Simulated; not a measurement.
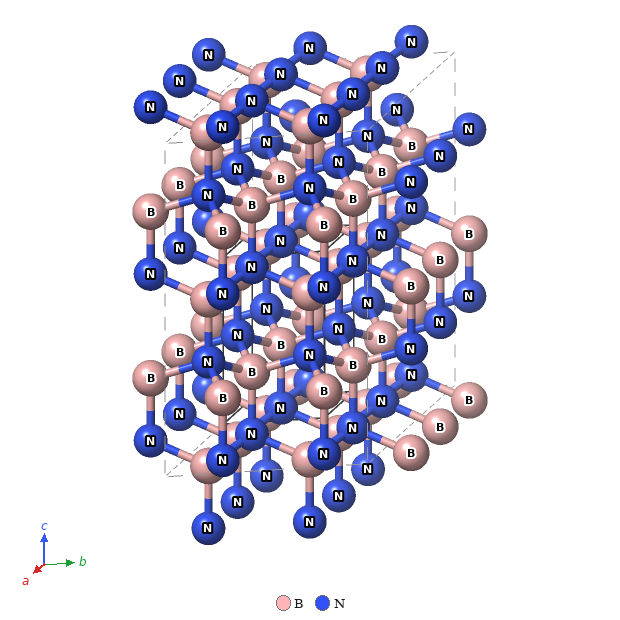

The compound is BN (space group P6_3mc, No. 186), taken as the geometry relaxed at fixed volume with DFT PBE, scalar-relativistic, plane waves, PAW.

Bonds are taken as B–N below 1.7 Å. The graph is simplified in the usual way: terminal and isolated atoms are pruned, two-connected atoms become edges.

> What kind of net remains, and which atoms are its nodes?

A uninodal 4-connected, three-periodic net: B and N are 4-connected nodes.

> Name the underlying net.

It is the lon net, known from lonsdaleite, wurtzite and tridymite.

> Is the net interpenetrated?

It is a single net, without interpenetration.

> How many nodes does the smallest cycle have?

Six.

> Give the first ten terms of the coordination sequence (nodes one, two, three … edges away).

B and N: 4, 12, 25, 44, 67, 96, 130, 170, 214, 264.

The PBE fixed-volume relaxation behind this (4 atoms in its input) took 7.4 s (wall time) on one thread of Arm Neoverse V2. The host was shared, so the time is rough. The program was a development build.
